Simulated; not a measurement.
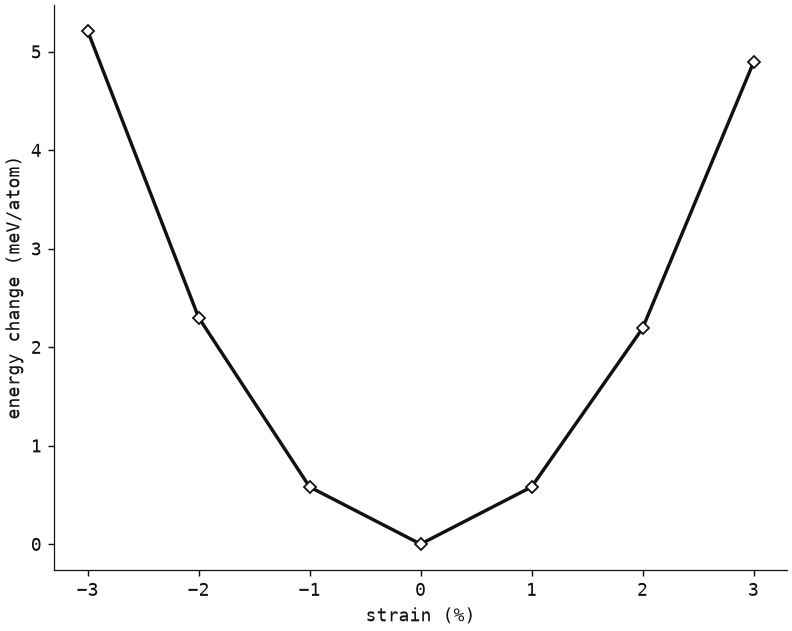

Plotted: energy change against strain for Cu₂O, space group Pn-3m (No. 224).

Structure:
```yaml
crystal:
  lattice:
    - [4.22235, 0.00000, 0.00000]
    - [0.00000, 4.22235, 0.00000]
    - [0.00000, 0.00000, 4.22235]
  atoms:
    - { symbol: Cu, position: [0.25000, 0.25000, 0.25000] }
    - { symbol: Cu, position: [0.25000, 0.75000, 0.75000] }
    - { symbol: Cu, position: [0.75000, 0.75000, 0.25000] }
    - { symbol: Cu, position: [0.75000, 0.25000, 0.75000] }
    - { symbol: O, position: [0.00000, 0.00000, 0.00000] }
    - { symbol: O, position: [0.50000, 0.50000, 0.50000] }
```

Computed with an electronic-structure code: energy, stress and cell of a relaxed crystal along a series of strains, atoms and what the cell freedom names relaxed within the symmetry; plane waves with PAW datasets, Γ-centred k mesh; energies extrapolated to zero smearing. Level: PBEsol, no spin polarisation.

- wave cutoff: 420 eV
- k mesh: 8×8×8
- occupations: Gaussian
- smearing width: 0.02 eV
- strain kind: stretch along c with a and b held
- cell freedom: cell held, only c stretched

Question: Does the undistorted structure sit at the bottom of the curve?

Answer: Yes: the energy rises on both sides of the starting structure, which is therefore a minimum along this path.

Caveats: a crossing between the sampled k points may be missed.

The computed values:

```json
{"strain (%)": "-3", "energy change (meV/atom)": "5.21"}
{"strain (%)": "-2", "energy change (meV/atom)": "2.30"}
{"strain (%)": "-1", "energy change (meV/atom)": "0.58"}
{"strain (%)": "0", "energy change (meV/atom)": "0.00"}
{"strain (%)": "1", "energy change (meV/atom)": "0.58"}
{"strain (%)": "2", "energy change (meV/atom)": "2.19"}
{"strain (%)": "3", "energy change (meV/atom)": "4.89"}
```

Time and hardware: 7 timed runs behind this (PBEsol single point; inputs of 6 atoms) took 10 to 25 s of wall time each (median 19 s), on one thread of Arm Neoverse V1 or Arm Neoverse V2. Launch command: `dft run input.yaml --threads 1 --pin off --max-ram 2560MiB --backend cpu --events-out ev --progress --plain --runs-dir out`. The hosts were shared with other jobs. The program was a development build.
